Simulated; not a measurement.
# Zr8NO15: a changed input and its effect

System: Zr8NO15 (defect cell, 24 atoms in the cell).
Method of run 1: DFT, PBE, plane-wave PAW, default files, scalar-relativistic, spin-polarised.

The structure derives from an entry of the Crystallography Open Database. Text and figures count atoms from 1; the logs count them from 0 in places.

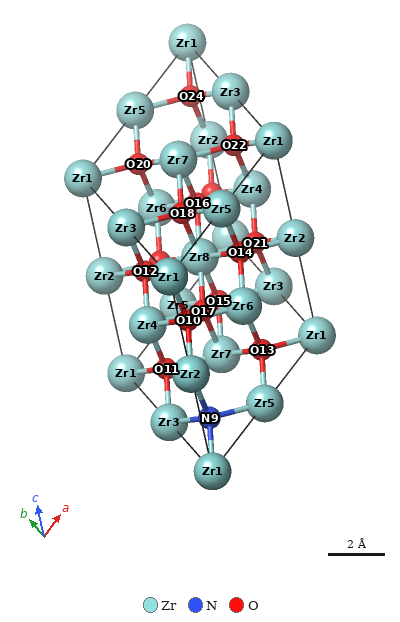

Fig. 1: The starting structure (ball-and-stick view of the cell of the calculation, seen at an oblique angle; atoms are numbered from 1 in the order of the input).

### The input, run 1
```yaml
crystal:
  lattice:
    - [0.0, 5.07, 5.07]
    - [5.07, 0.0, 5.07]
    - [5.07, 5.07, 0.0]
  atoms:
    - { symbol: Zr, position: [0.0, 0.0, 0.0] }
    - { symbol: Zr, position: [0.0, 0.0, 0.5] }
    - { symbol: Zr, position: [0.0, 0.5, 0.0] }
    - { symbol: Zr, position: [0.0, 0.5, 0.5] }
    - { symbol: Zr, position: [0.5, 0.0, 0.0] }
    - { symbol: Zr, position: [0.5, 0.0, 0.5] }
    - { symbol: Zr, position: [0.5, 0.5, 0.0] }
    - { symbol: Zr, position: [0.5, 0.5, 0.5] }
    - { symbol: "N", position: [0.125, 0.125, 0.125], spin: 1.0 }
    - { symbol: O, position: [0.125, 0.125, 0.625] }
    - { symbol: O, position: [0.125, 0.625, 0.125] }
    - { symbol: O, position: [0.125, 0.625, 0.625] }
    - { symbol: O, position: [0.625, 0.125, 0.125] }
    - { symbol: O, position: [0.625, 0.125, 0.625] }
    - { symbol: O, position: [0.625, 0.625, 0.125] }
    - { symbol: O, position: [0.625, 0.625, 0.625] }
    - { symbol: O, position: [0.375, 0.375, 0.375] }
    - { symbol: O, position: [0.375, 0.375, 0.875] }
    - { symbol: O, position: [0.375, 0.875, 0.375] }
    - { symbol: O, position: [0.375, 0.875, 0.875] }
    - { symbol: O, position: [0.875, 0.375, 0.375] }
    - { symbol: O, position: [0.875, 0.375, 0.875] }
    - { symbol: O, position: [0.875, 0.875, 0.375] }
    - { symbol: O, position: [0.875, 0.875, 0.875] }
magnetization:
  spin_polarized: true
kpoints:
  mp_grid: { grid: [3, 3, 3] }
scf:
  occupations: { method: fermi_dirac, width: 0.01 }
hamiltonian:
  xc: pbe
  pseudopotentials: { kind: paw }
output:
  forces: true
  stress: true
  populations: true
  efg:
    quadrupole_moments_barn: { Zr: -0.176, "N": 0.02044, O: -0.02558 }
    contact_densities: true
relax:
  f_tol: 0.03
  max_steps: 40
```

Launched with:
```bash
dft run input.yaml --threads 1 --pin off --max-ram 3072MiB --backend cpu --events-out ev --progress --plain --runs-dir out
```

Hardware: 1 thread of Arm Neoverse V1, 24 GiB of memory available, shared host.

### Output, shortened to warnings, some set-up lines, iterations and results (run 1)
```
Warning: output.stress: scf.convergence.dr2_threshold = 1e-7 eV (the SCF's general default) is looser than the 2.4e-9 eV advised for a printed stress (1e-10 eV for each atom of the cell: 24). What an SCF threshold leaves in a stress goes as its square root, and in the free energy as the threshold itself, and one threshold admits the most on a small cell: of the crystals measured, under no hybrid …
Basis set: ecut = 420 eV, 5029 PW (Γ), exchange–correlation on 96×96×96 points (8 copies of the dense FFT grid, shifted against one another)
Symmetry: 24 space group operations
k-points: 4 of 27 (time reversal used)
Initial density: superposition of atomic densities (chi_scale 0.1, normalization cell, long waves kept (reshape's long-wave potential 0.07 eV rms))
[...]
SCF iter   1: F=—  HF=-42399.713761 eV  |F-HF|=—  |Δ(HF+E_count)|=         —  Δρ=3.18e-2 (↑3.03e-2 ↓3.18e-2)  dr2=1.18e1  dr2_m=4.29e-2  M=1.000 μB ∫|m|=1.027 μB  β_m=0.30  …
SCF iter   2: F=—  HF=-42401.765428 eV  |F-HF|=—  |Δ(HF+E_count)|=    2.05e0  Δρ=2.32e-2 (↑2.07e-2 ↓2.32e-2)  dr2=5.90e0  dr2_m=4.06e-2  M=1.000 μB ∫|m|=1.040 μB  β_m=0.58  …
SCF iter   3: F=—  HF=-42403.833872 eV  |F-HF|=—  |Δ(HF+E_count)|=    2.07e0  Δρ=9.50e-3 (↑9.50e-3 ↓7.67e-3)  dr2=7.32e-1  dr2_m=1.12e-2  M=0.993 μB ∫|m|=1.072 μB  β_m=0.60  …
SCF iter   4: F=—  HF=-42403.736945 eV  |F-HF|=—  |Δ(HF+E_count)|=   9.69e-2  Δρ=3.62e-3 (↑3.62e-3 ↓2.92e-3)  dr2=9.19e-2  dr2_m=1.45e-3  M=0.964 μB ∫|m|=1.062 μB  β_m=0.77  …
SCF iter   5: F=—  HF=-42403.819455 eV  |F-HF|=—  |Δ(HF+E_count)|=         —  Δρ=1.22e-3 (↑1.22e-3 ↓1.01e-3)  dr2=1.02e-2  dr2_m=6.35e-4  M=0.992 μB ∫|m|=1.087 μB  β_m=0.77  …
[... 54 lines ...]
SCF iter   8: F=-42403.888167 eV  HF=-42403.888167 eV  |F-HF|=1.16e-8  |Δ(HF+E_count)|=   2.25e-8  Δρ=1.71e-6 (↑7.95e-7 ↓1.71e-6)  dr2=1.56e-8  dr2_m=7.43e-10  M=0.088 μB …
SCF iter   9: F=-42403.888167 eV  HF=-42403.888167 eV  |F-HF|=1.26e-9  |Δ(HF+E_count)|=  8.66e-10  Δρ=4.83e-7 (↑4.25e-7 ↓4.83e-7)  dr2=1.85e-9  dr2_m=2.11e-10  M=0.088 μB …
SCF iter  10: F=-42403.888167 eV  HF=-42403.888167 eV  |F-HF|=5.09e-10  |Δ(HF+E_count)|=  2.91e-10  Δρ=3.14e-7 (↑3.14e-7 ↓2.71e-7)  dr2=6.14e-10  dr2_m=3.30e-11  M=0.088 μB …
SCF 5 converged in 10 iterations: F = -42403.888167 eV  dr2 = 6.14e-10
relax step   5: F+E_penalty+E_count = -42403.88816696 eV  Δ(F+E_penalty+E_count) = -1.998e-3 eV  max|allowed force component| = 2.292e-2 eV/Å  Δτ_max = 0.0047 Å  (10 SCF …
NSCF: frozen V_eff on 4 k-points
the band table was solved once a step of the walk had ended and its energy, with any forces and stress, was formed, with the checks that follow a solve (4633 applications of the Hamiltonian). They found nothing against the state; the energy, forces and stress were not computed again …
SCF converged after 10 iterations
Magnetization: 0.0878 μB (95.5439 up, 95.4561 down)
Absolute magnetization: 0.0997 μB (∫|ρ↑−ρ↓|, with the PAW one-centre terms)
Spin contamination: 0.0001 ħ² per cell (⟨S²⟩ above its minimum at these occupations)
Per-site moments (μB) at R_I (Å): [(-0.0001958810299258657, 0.8976560291381736), (-0.00019588102992586988, 0.8976560291381736), (-0.00019588102992588576, 0.8976560291381734), (-0.00022997502240275063, 0.8993762638695734), (-0.00019588102992585912, 0.8976560291381734), (-0.00022997502240272125, …
Free energy (F): -42403.888167 eV
Harris-Foulkes:  -42403.888167 eV  (|F-HF|=5.09e-10)
Internal energy: -42403.885265 eV  (E = F + TS)
E sigma→0 (E₀):  -42403.886716 eV
Entropy (-TS):   -0.002902 eV (-0.121 meV/atom)
Fermi energy:    12.507627 eV
--- Per-component energies (eV) ---
  E_band       = -444.781201
  E_kinetic    = 5468.133051
  E_local      = -8932.374408  (includes V_loc(G=0)·N_el)
  E_nonlocal   = 1369.340147
  E_hartree    = 2941.412288
  E_xc         = -2485.005560
  E_vxc        = -3049.067032  (∫ρ·V_xc dr)
  E_paw        = -26120.531013  (= ΣΔE_a)
  E_vpaw       = -1183.674930  (= ΣTr[D̂ρ^β])
  E_aug_tail   = 0.037891  (compensation charges beyond the density's cutoff)
  E_ewald      = -14644.897662
  E_smearing   = -0.002902  (= −TS)
  E_closure    = -0.000000  (closes the sum)
  Σ components = -42403.888167   (vs F -42403.888167, Δ=0.00e0)
--- Forces (eV/Å), atoms counted from 1 ---
  atom   1  Zr     0.02292004     0.02292004     0.02292004
[...]
```

The input of run 2 differs as follows (lines with − go, lines with + come):
```diff
-    - { symbol: "N", position: [0.125, 0.125, 0.125], spin: 1.0 }
+    - { symbol: "N", position: [0.125, 0.125, 0.125] }
-magnetization:
-  spin_polarized: true
+total_charge: -1
+  write_density: true
+  write_potential: true
+  elf: true
+  volumetric_format: npy
```

How does run 2 compare with run 1?

The total energies belong to different systems, so their difference says nothing on which is more stable or more accurate. A charged cell is computed with a uniform neutralising background, so its energy and pressure depend on the cell and aren't those of a real crystal. The SCF takes 23 iterations over all geometry steps against 54. On the same kind of shared host run 2 took about 0.3 times as long. The two runs start from different initial densities, which also moves the count.

### Output, shortened to warnings, some set-up lines, iterations and results (run 2)
```
Warning: output.stress: scf.convergence.dr2_threshold = 1e-7 eV (the SCF's general default) is looser than the 2.4e-9 eV advised for a printed stress (1e-10 eV for each atom of the cell: 24). What an SCF threshold leaves in a stress goes as its square root, and in the free energy as the threshold itself, and one threshold admits the most on a small cell: of the crystals measured, under no hybrid …
Basis set: ecut = 420 eV, 5029 PW (Γ), exchange–correlation on 96×96×96 points (8 copies of the dense FFT grid, shifted against one another)
Symmetry: 24 space group operations
k-points: 4 of 27 (time reversal used)
Initial density: superposition of atomic densities (neutral atoms scaled as one to the charged cell's electrons: chi_scale 0, normalization atom), corrected by the library's trained network
[...]
SCF iter   1: F=—  HF=-42391.086459 eV  |F-HF|=—  |Δ(HF+E_count)|=         —  Δρ=1.15e-2  dr2=5.97e-1  ethr=1.77e-3  ⟨swp⟩=5.8  Hψ=1749  notcnv=0  defer=16
SCF iter   2: F=—  HF=-42390.954702 eV  |F-HF|=—  |Δ(HF+E_count)|=   1.32e-1  Δρ=5.45e-3  dr2=6.83e-2  ethr=3.11e-4  ⟨swp⟩=2.0  Hψ=782  notcnv=0  defer=62
SCF iter   3: F=—  HF=-42390.939530 eV  |F-HF|=—  |Δ(HF+E_count)|=   1.52e-2  Δρ=2.05e-3  dr2=1.90e-2  ethr=3.56e-5  ⟨swp⟩=2.0  Hψ=648  notcnv=0  defer=62
SCF iter   4: F=—  HF=-42390.934211 eV  |F-HF|=—  |Δ(HF+E_count)|=   5.32e-3  Δρ=6.23e-4  dr2=1.19e-3  ethr=9.88e-6  ⟨swp⟩=2.5  Hψ=832  notcnv=0  defer=62
SCF iter   5: F=—  HF=-42390.934488 eV  |F-HF|=—  |Δ(HF+E_count)|=   2.77e-4  Δρ=4.97e-4  dr2=5.34e-4  ethr=6.19e-7  ⟨swp⟩=2.0  Hψ=695  notcnv=0  defer=62
[... 21 lines ...]
SCF iter   2: F=—  HF=-42391.272745 eV  |F-HF|=—  |Δ(HF+E_count)|=   7.49e-4  Δρ=1.33e-5  dr2=6.11e-7  ethr=6.46e-10  ⟨swp⟩=2.0  Hψ=795  notcnv=0  defer=69
SCF iter   3: F=—  HF=-42391.272745 eV  |F-HF|=—  |Δ(HF+E_count)|=   4.07e-7  Δρ=1.12e-5  dr2=3.12e-7  ethr=3.18e-10  ⟨swp⟩=2.0  Hψ=666  notcnv=0  defer=69
SCF iter   4: F=-42391.272746 eV  HF=-42391.272745 eV  |F-HF|=8.00e-9  |Δ(HF+E_count)|=   3.34e-8  Δρ=3.07e-6  dr2=1.52e-8  ethr=5.21e-11  ⟨swp⟩=6.0  Hψ=2828  notcnv=0
SCF 4 converged in 4 iterations: F = -42391.272746 eV  dr2 = 1.52e-8
relax step   4: F+E_penalty+E_count = -42391.27274550 eV  Δ(F+E_penalty+E_count) = -2.338e-7 eV  max|allowed force component| = 2.837e-2 eV/Å  Δτ_max = 0.0000 Å  (4 SCF …
NSCF: frozen V_eff on 4 k-points
the band table was solved once a step of the walk had ended and its energy, with any forces and stress, was formed, with the checks that follow a solve (2274 applications of the Hamiltonian). They found nothing against the state; the energy, forces and stress were not computed again …
SCF converged after 4 iterations
Free energy (F): -42391.272746 eV
Harris-Foulkes:  -42391.272745 eV  (|F-HF|=8.00e-9)
Internal energy: -42391.272746 eV  (E = F + TS)
E sigma→0 (E₀):  -42391.272746 eV
Fermi energy:    14.250628 eV
--- Per-component energies (eV) ---
  E_band       = -426.558700
  E_kinetic    = 5493.209039
  E_local      = -8945.413672  (includes V_loc(G=0)·N_el)
  E_nonlocal   = 1372.246145
  E_hartree    = 2952.713283
  E_xc         = -2496.897778
  E_vxc        = -3064.742111  (∫ρ·V_xc dr)
  E_paw        = -26123.679462  (= ΣΔE_a)
  E_vpaw       = -1187.320599  (= ΣTr[D̂ρ^β])
  E_aug_tail   = 0.037988  (compensation charges beyond the density's cutoff)
  E_ewald      = -14643.488288
  E_smearing   = -0.000000  (= −TS)
  E_closure    = 0.000000  (closes the sum)
  E_deformation_potential = -21.951319  (in the stress; not in F)
  Σ components = -42391.272746   (vs F -42391.272746, Δ=0.00e0)
--- Forces (eV/Å), atoms counted from 1 ---
  atom   1  Zr     0.02837050     0.02837050     0.02837050
  atom   2  Zr    -0.02837050    -0.02837050     0.02837050
  atom   3  Zr    -0.02837050     0.02837050    -0.02837050
  atom   4  Zr    -0.02222615     0.02222615     0.02222615
  atom   5  Zr     0.02837050    -0.02837050    -0.02837050
  atom   6  Zr     0.02222615    -0.02222615     0.02222615
  atom   7  Zr     0.02222615     0.02222615    -0.02222615
  atom   8  Zr    -0.02222615    -0.02222615    -0.02222615
  atom   9  N      0.00000000    -0.00000000    -0.00000000
  atom  10  O     -0.00000000     0.00000000     0.02460114
  atom  11  O     -0.00000000     0.02460114     0.00000000
  atom  12  O     -0.02460114     0.00000000     0.00000000
  atom  13  O      0.02460114     0.00000000     0.00000000
  atom  14  O     -0.00000000    -0.02460114    -0.00000000
  atom  15  O     -0.00000000    -0.00000000    -0.02460114
  atom  16  O     -0.00000000     0.00000000     0.00000000
  atom  17  O      0.00000000    -0.00000000     0.00000000
  atom  18  O      0.00000000    -0.00000000    -0.02532233
  atom  19  O      0.00000000    -0.02532233     0.00000000
  atom  20  O      0.02532233    -0.00000000    -0.00000000
  atom  21  O     -0.02532233    -0.00000000    -0.00000000
  atom  22  O      0.00000000     0.02532233     0.00000000
  atom  23  O      0.00000000     0.00000000     0.02532233
[...]
```

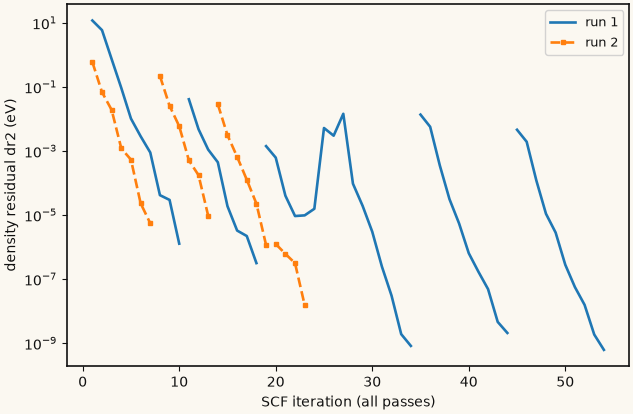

Fig. 2: Convergence of the two runs: density residual dr2 against the SCF iteration. A break in a curve parts two SCF passes. Run 1 takes 54 iterations in all, and run 2 takes 23.

### The two runs side by side

| quantity | run 1 | run 2 |
| --- | --- | --- |
| outcome | converged | converged |
| free energy per atom (eV) | −1766.8287 | −1766.3030 |
| net moment of the cell (μB) | 0.09 | – |
| absolute moment of the cell (μB) | 0.10 | – |
| largest force (eV/Å) | 0.040 | 0.049 |
| SCF iterations | 54 | 23 |
| irreducible k-points | 4 | 4 |
| gap on the mesh (eV) | – | 2.98 |
| wall time (shared host) | 3.5 min | 64 s |

For run 1: Warnings: the field gradients leave out spin–orbit coupling; some starting moments were not kept; the SCF threshold is looser than advised for the printed stress. For run 2: Warnings: the field gradients leave out spin–orbit coupling; the SCF threshold is looser than advised for the printed stress.
